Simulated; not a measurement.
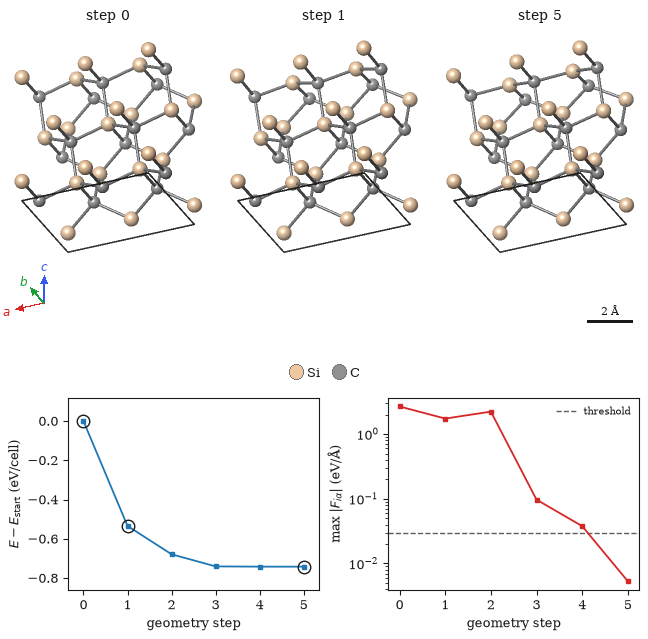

Frames of a constrained relaxation of a slab of composition SiC (cut from the P6_3mc phase), marked on the history of the run. A ball-and-stick model of the 2 × 1 repeat of the cell, outlined in the plane, without the vacuum, seen from a free direction.

Case: clean slab, lower half held. The slab is the (1 0 0) face of SiC. 6 atoms are held fixed.

Theory: DFT r2SCAN, scalar-relativistic, plane waves, PAW.

The input:
```yaml
crystal:
  lattice:
    - [3.0751950082, 0.0, 0.0]
    - [0.0, 5.0481668524, 0.0]
    - [0.0, 0.0, 23.2141263304]
  atoms:
    - { symbol: Si, position: [0.0, 0.9953971171, 0.3661563601] }
    - { symbol: C, position: [0.0, 0.6196028829, 0.3661563601] }
    - { symbol: Si, position: [0.5, 0.4953971171, 0.4043974001] }
    - { symbol: C, position: [0.5, 0.1196028829, 0.4043974001] }
    - { symbol: Si, position: [0.5, 0.9953971171, 0.48087948] }
    - { symbol: C, position: [0.5, 0.6196028829, 0.48087948] }
    - { symbol: Si, position: [0.0, 0.4953971171, 0.51912052] }
    - { symbol: C, position: [0.0, 0.1196028829, 0.51912052] }
    - { symbol: Si, position: [0.0, 0.9953971171, 0.5956025999] }
    - { symbol: C, position: [0.0, 0.6196028829, 0.5956025999] }
    - { symbol: Si, position: [0.5, 0.4953971171, 0.6338436399] }
    - { symbol: C, position: [0.5, 0.1196028829, 0.6338436399] }
basis:
  ecutwfc: 500
kpoints:
  mp_grid: { grid: [9, 5, 1] }
hamiltonian:
  xc: r2scan
scf:
  occupations: { method: gaussian, width: 0.05 }
output:
  forces: true
  eigenvalues: true
  write_density: true
  write_potential: true
  elf: true
  volumetric_format: npy
relax:
  adjacent_minimum: "off"
  f_tol: 0.03
  max_steps: 70
  constraints: [{ sites: [0, 1, 2, 3, 4, 5] }]
efield:
  axis: 3
  dipole_correction: true
  ramp_width: 0.04
```

Command:
```bash
dft run input.yaml --threads 4 --pin off --max-ram 10240MiB --backend cpu --events-out ev --progress --plain --runs-dir out
```

What happens along the run?

Answer. The largest move is that of Si11, 0.28 Å at 23° to the normal (−c side). By element the largest moves are Si 0.28 Å, C 0.12 Å. The lattice vectors keep their values. Some distances before and after: Si11–C12 1.897 → 1.727 Å, Si7–C10 1.883 → 1.969 Å, Si9–C12 1.883 → 1.815 Å, C8–Si9 1.883 → 1.946 Å. Bond angles that change, for instance: Si7–C10–Si11 109.5° → 98.5°, C10–Si11–C12 109.5° → 117.6°, C12–Si9–C12 109.5° → 115.8°. The energy falls by 0.742 eV per cell of the calculation in 5 geometry steps. Largest force component left free by the constraints: 2.7 eV/Å at the start, 0.0053 eV/Å at the end. From step 0 to 1: Si11 moves most (0.18 Å), energy −0.534 eV per cell of the calculation. From step 1 to 5: Si11 moves most (0.11 Å), energy −0.208 eV per cell of the calculation.

```
step  E − E(0), meV/atom  largest force component, eV/Å
   0                0.00                         2.6643
   1              -44.54                         1.7335
   2              -56.57                         2.2181
   3              -61.72                         0.0969
   4              -61.82                         0.0378
   5              -61.83                         0.0053
```

Time and hardware: a run of the r2SCAN relaxation behind this (12 atoms in its input) took 1.8 min on 4 threads of Arm Neoverse V1, with a peak memory of 1.4 GiB. The host was shared, so the time is rough. The program was a development build.
